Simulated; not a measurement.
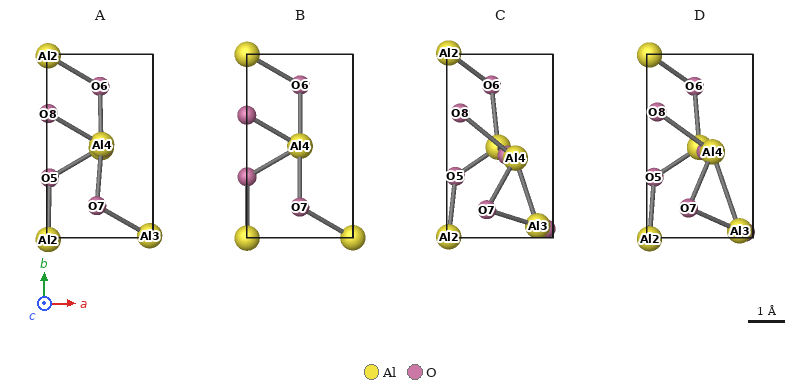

4 geometries from one relaxation of crystalline Al2O3 (set up in P1), in shuffled order. Style: ball-and-stick. Shown: the cell of the calculation, along the c axis.

Case: a zone-boundary wave of random shape, sigma 0.25 Å; relaxed back.

These are results of an electronic-structure code, DFT LDA, scalar-relativistic, plane waves, PAW, not measurements. (plane-wave cutoff 420 eV; k-point mesh 8 × 4 × 4; occupations gaussian; smearing width 0.05 eV; no spin polarisation; atoms relaxed in a fixed cell; force threshold 0.01 eV/Å; at most 80 steps)

Question: Order the frames from highest to lowest energy.

Answer: C, D, A, B. They are steps 0, 1, 3, 6, at +15.696 eV per cell of the calculation, +5.679 eV per cell of the calculation, +0.112 eV per cell of the calculation relative to the last. An Al atom moves most: 0.56 Å along [−2 1 0]. By element the largest moves are Al 0.56 Å, O 0.45 Å. The cell doesn't change. Among the contacts that change: Al–Al 1.992 → 2.963 Å, Al–O 2.061 → 1.659 Å, Al–O 2.027 → 1.659 Å, Al–O 2.158 → 1.807 Å. Bond angles that change, for instance: Al–O–Al 68.4° → 110.1°, Al–O–Al 145.5° → 110.1°, O–Al–O 81.4° → 110.1°. Within 0.06 Å the space group is P1 at the start and P-3m1 at the end; at a tighter tolerance it can be lower. The energy falls by 15.696 eV per cell of the calculation in 5 accepted moves (6 points after the start). The largest force component goes from 29 to 0.0025 eV/Å. 1 step only repeated the SCF at the same geometry.

Limits of the set-up: without a dispersion correction the spacing of layers or molecules that only dispersion holds together is unreliable.

Timing: the LDA relaxation behind this (10 atoms in its input) needed 2.3 min (wall time) on 2 threads of Intel Xeon at 2.5 GHz (Skylake/Cascade Lake), with a peak memory of 0.5 GiB. Command: `dft run input.yaml --threads 2 --pin off --max-ram 5120MiB --backend cpu --events-out ev --progress --plain --runs-dir out`. The host was shared, and the program was a development build.
